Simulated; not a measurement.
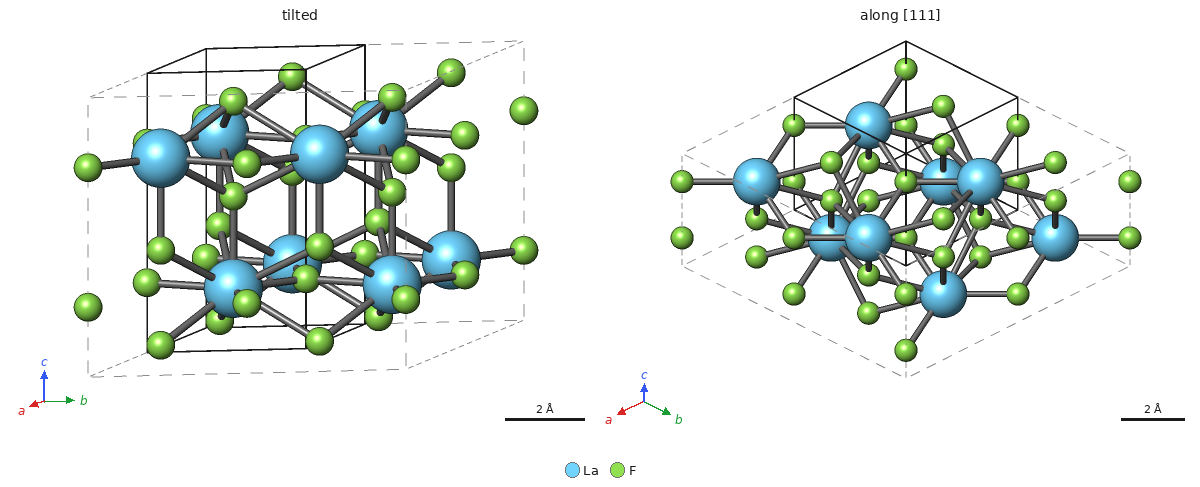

Drawn in the ball-and-stick manner and seen slightly off an axis and along [111]. One conventional unit cell is drawn solid; the view covers 2×2×1 cells. Cell: a = 4.110 Å, b = 4.110 Å, c = 7.243 Å, α = 90.00°, β = 90.00°, γ = 120.00°.

What structure is drawn here?

- The material is LaF3.
- It is primitive hexagonal, space group P6_3/mmc (No. 194).
- Counting shared atoms by their share gives 2 La, 6 F, or 8 atoms.
- Around each La lie eleven F at about 2.4 to 2.7 Å. F takes two kinds of site: 2b with three La in a trigonal planar arrangement at about 2.4 Å; 4f with four La in a distorted tetrahedral arrangement at about 2.4 to 2.7 Å.
- The bonds build a three-dimensional framework.

It goes back to a structure based on an entry of the Crystallography Open Database. It was relaxed at fixed volume with DFT PBE, scalar-relativistic, plane waves, PAW.

At this level of theory the cell isn't at rest (compressed, at 8 GPa), so its distances can differ from those at equilibrium, the more so the softer the solid.

A run of the PBE fixed-volume relaxation behind this (8 atoms in its input) took 16 s (wall time) on one thread of Intel Xeon 6975P-C (Granite Rapids), with a peak memory of 0.44 GiB. The host was shared, and the program was a development build.
